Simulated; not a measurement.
Consider PbO$_{2}$.

Space group P4_2/mnm; the calculation finds a residual pressure of about 9 GPa at this fixed cell.

```yaml
crystal:
  lattice:
    - [4.95770, 0.00000, 0.00000]
    - [0.00000, 4.95770, 0.00000]
    - [0.00000, 0.00000, 3.38790]
  atoms:
    - { symbol: Pb, position: [0.00000, 0.00000, 0.00000] }
    - { symbol: Pb, position: [0.50000, 0.50000, 0.50000] }
    - { symbol: O, position: [0.30720, 0.30720, 0.00000] }
    - { symbol: O, position: [0.19280, 0.80720, 0.50000] }
    - { symbol: O, position: [0.69280, 0.69280, 0.00000] }
    - { symbol: O, position: [0.80720, 0.19280, 0.50000] }
```

All numbers below come from DFT PBE, scalar-relativistic, plane waves, PAW.

Q: How does the converged density differ from a superposition of free atoms?

A: O–Pb (2.15 Å): Δρ is +0.005 e/Å³ at the midpoint (close to a masked core, so read it with care). Pb–Pb (3.39 Å): Δρ is −0.03 e/Å³ at the midpoint. Over the whole cell, outside the masked cores, the largest gain lies at the edge of the masked core of O, and the largest loss lies at the edge of the masked core of Pb. In all about 0.32 e an atom is rearranged against the free atoms. Bader charges: Pb +2.10 and O −1.05 e.

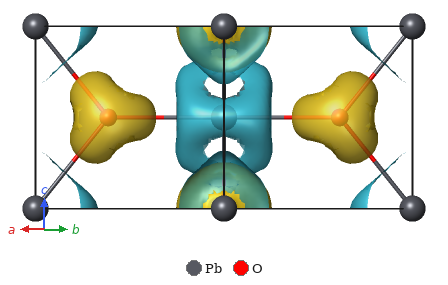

Computed deformation density: yellow surfaces at +0.08 and cyan ones at −0.08 e/Å³, in the conventional cell seen along [110] (the regions close to the nuclei are left out).

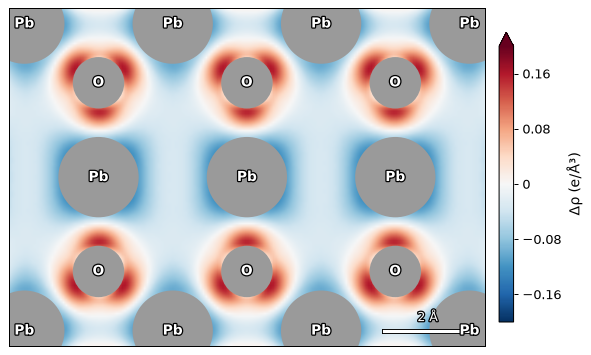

Computed deformation density: a map on the (11̄0) plane of the conventional cell, with grey discs over the atomic cores.

Cores are masked to 0.9 Å (Pb) and 0.6 Å (O).

The plotted fields are those of the smooth pseudo-waves, so they aren't physical inside the PAW spheres.

Run time: the run behind this (6 atoms in its input) took 33 s on 2 threads of Intel Xeon Platinum 8259CL (Skylake/Cascade Lake), with a peak memory of 0.47 GiB. The command was `dft run input.yaml --threads 2 --pin off --max-ram 4096MiB --backend cpu --events-out ev --progress --plain --runs-dir out`. The host was shared, so the time is rough. The program was a development build.
